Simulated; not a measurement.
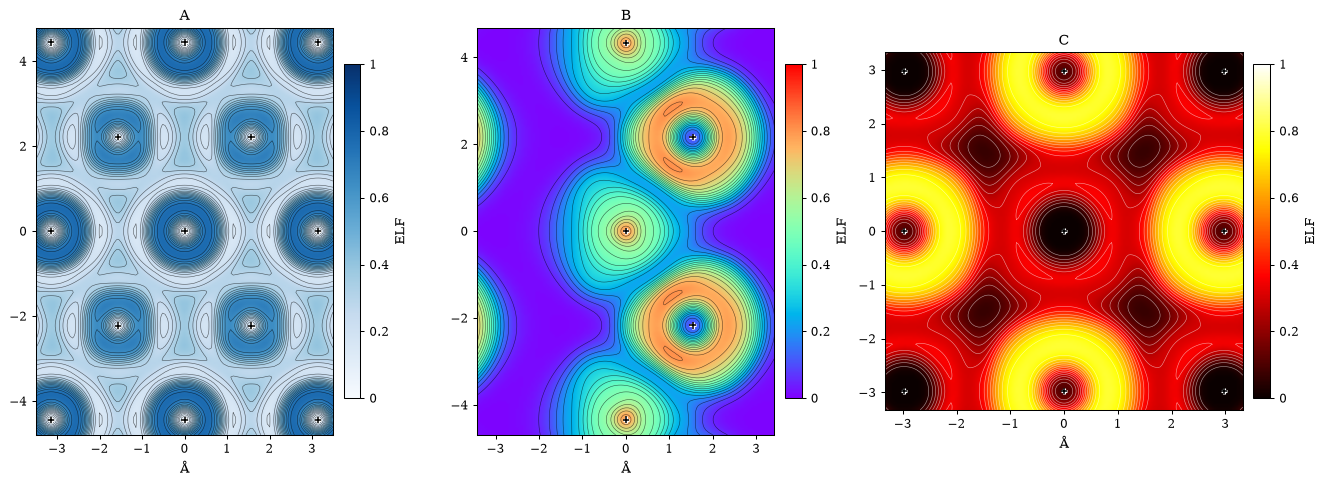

The ELF of 3 systems, each on a plane through atoms (crosses mark nuclei in the plane).

The calculation used DFT PBEsol, scalar-relativistic, plane waves, PAW.

System 1: HgSe, the (101) plane of the conventional cell. Space group F-43m.

System 2: NbRu, the (11̄0) plane of the conventional cell. Space group Pm-3m; computed without spin polarisation.

```
Nb Ru
1.0
     3.14216    0.00000    0.00000
     0.00000    3.14216    0.00000
     0.00000    0.00000    3.14216
Nb Ru
1 1
Cartesian
  0.0000 0.0000 0.0000
  1.5711 1.5711 1.5711
```

System 3: SnSe, the (100) plane of the conventional cell. Space group Fm-3m.

> Which map belongs to which system?

Panel A is system 2, NbRu: the plane holds Nb and Ru. Nb–Ru (2.72 Å): the ELF is about 0.25 at the midpoint; no shared electron pair shows on this line. Panel B is system 1, HgSe: the plane holds Hg and Se. Hg–Se (2.66 Å): the ELF is about 0.35 at the midpoint and 0.20 at its lowest between the atoms. Panel C is system 3, SnSe: the plane holds Sn and Se. Sn–Se (2.97 Å): the ELF is about 0.40 at the midpoint.

Timing: 3 timed runs behind this (PBEsol cell relaxation; inputs of 2 atoms) took 7.3 to 30 s of wall time each, on one thread of various AMD EPYC, Arm Neoverse and Intel Xeon processors. The hosts were shared, and the program was a development build.
